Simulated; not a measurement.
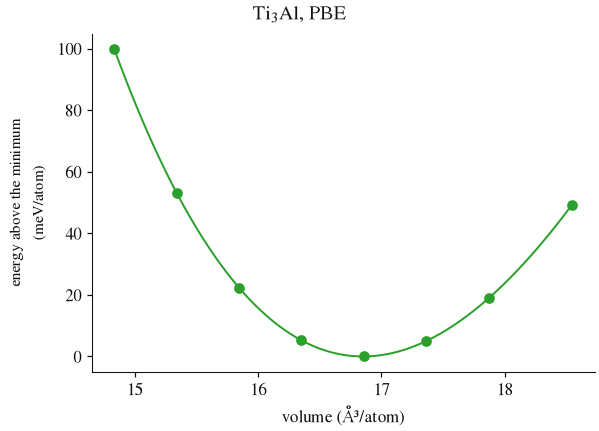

Plotted: energy above the minimum against volume for Ti₃Al, space group Fm-3m (No. 225).

Structure:
```
Ti Al
1.0
     0.00000    3.23061    3.23061
     3.23061    0.00000    3.23061
     3.23061    3.23061    0.00000
Ti Al
3 1
Direct
  0.75000 0.75000 0.75000
  0.25000 0.25000 0.25000
  0.00000 0.00000 0.00000
  0.50000 0.50000 0.50000
```

How it was computed, with an electronic-structure code: third-order Birch-Murnaghan fit to density functional energies at scaled volumes of the given relaxed cell, shape and atoms relaxed at each volume (as far as symmetry leaves them free); energies count from the fitted minimum; plane waves with PAW datasets, Γ-centred k mesh. Level: PBE, collinear spin. The state reached is ferromagnetic.

| setting | value |
| --- | --- |
| wave cutoff | 420 eV |
| k mesh | 12×12×12 |
| occupations | Gaussian |
| smearing width | 0.1 eV |

From this curve and the settings, what does the calculation give for the pressure and largest moment at the same points?

The pressure falls from 17.57 GPa at volume 14.836 Å³/atom to −8.59 GPa at 18.545 Å³/atom, and changes sign near 16.86 Å³/atom. The largest moment rises from 0.79 μB at volume 14.836 Å³/atom to 1.17 μB at 18.545 Å³/atom.

```tsv
volume (Å³/atom)	pressure (GPa)	largest moment (μB)
14.836	17.57	0.79
15.341	12.18	0.86
15.847	7.52	0.92
16.353	3.49	0.98
16.859	0.00	1.03
17.364	-3.02	1.08
17.870	-5.64	1.12
18.545	-8.59	1.17
```

Wall time of the runs with 4 atoms in the input, where recorded: PBE single point (7 runs), 15 to 22 s each; PBE cell relaxation, 56 s. They ran on one thread of Arm Neoverse V2. Launch command: `dft run input.yaml --threads 1 --pin off --max-ram 2560MiB --backend cpu --events-out ev --progress --plain --runs-dir out`. This isn't a like-for-like benchmark. The hosts were shared with other jobs. The program was a development build.
